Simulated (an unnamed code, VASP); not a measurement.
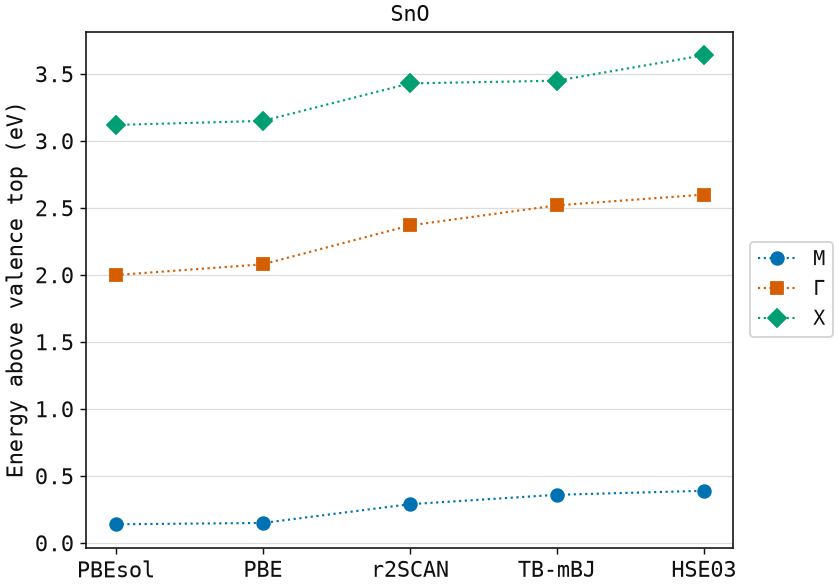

Lowest conduction level at each named k point, counted from the valence-band top at Γ, by several methods on one cell of SnO, space group P4/nmm, 4 atoms in the cell; a = 3.814 Å, c = 4.887 Å (tetragonal axes). All runs are without spin-orbit coupling and carry no moments. The cell is at 4 GPa in PBE.

```csv
method,program,M (eV),Γ (eV),X (eV)
PBEsol,VASP,0.14,2.00,3.12
PBE,unnamed code,0.15,2.08,3.15
r2SCAN,VASP,0.29,2.37,3.43
TB-mBJ,VASP,0.36,2.52,3.45
HSE03,unnamed code,0.39,2.60,3.64
```

Q: One method is left out: HSEsol. Predict its row. It was run as: HSEsol, unnamed-code PAW, 4×4×3 k mesh, 420 eV cutoff, Fermi-Dirac smearing of 0.05 eV (unnamed code).

A: Exact exchange opens the gap over the semilocal values shown, the highest of which is 0.36 eV (TB-mBJ) at M. HSEsol gives 0.52 eV at M, 2.71 eV at Γ and 3.79 eV at X, which is +0.37 eV from PBE at M.

Q: Does HSEsol shift these levels rigidly from PBE?

A: The shifts are +0.37 eV at M, +0.63 eV at Γ and +0.64 eV at X: a spread of 0.27 eV on a mean of 0.55 eV, so one shift doesn't describe them.

Q: How do the methods rank at M?

A: From low to high: PBEsol 0.14, PBE 0.15, r2SCAN 0.29, TB-mBJ 0.36, HSE03 0.39, HSEsol 0.52 eV. Too close to rank are PBEsol against PBE (different programs, potentials, meshes and cutoffs) and TB-mBJ against HSE03 (different programs, potentials, meshes and cutoffs).

Settings. PBEsol: VASP PAW PBE potentials, release 64 (Sn_d, O), 8×8×6 k mesh, 520 eV cutoff, Gaussian smearing of 0.02 eV (VASP). PBE: unnamed-code PAW, 12×12×10 k mesh, 420 eV cutoff, Fermi-Dirac smearing of 0.05 eV (unnamed code). r2SCAN: VASP PAW PBE potentials, release 64 (Sn_d, O), 8×8×6 k mesh, 520 eV cutoff, Gaussian smearing of 0.02 eV (VASP). TB-mBJ: VASP PAW PBE potentials, release 64 (Sn_d, O), 8×8×6 k mesh, 520 eV cutoff, Gaussian smearing of 0.02 eV (VASP). HSE03: unnamed-code PAW, 4×4×3 k mesh, 420 eV cutoff, Fermi-Dirac smearing of 0.05 eV (unnamed code).

These are six of the 25 methods that were run on this cell. The runs come from different programs and meshes, which adds differences of its own. The usual form of SnO is litharge (tetragonal). PBEsol, r2SCAN, TB-mBJ, HSE03 and HSEsol: the PAW data sets were made with another functional. LDA, GGA and most meta-GGA functionals understate gaps. HSE03 and HSEsol: the k mesh is coarse, so the values aren't converged, least of all with exact exchange. TB-mBJ: this is a model potential built to give gaps, with no total energy.

Wall times: PBE single point in the unnamed code, 19 s on 2 threads; HSEsol band structure in the unnamed code, 2.3 min on 2 threads; HSE03 band structure in the unnamed code, 2.8 min on 2 threads. They ran on various Arm Neoverse and Intel Xeon processors. The times give a sense of scale, and aren't a controlled comparison. The hosts were shared with other jobs. The unnamed code was a development build.
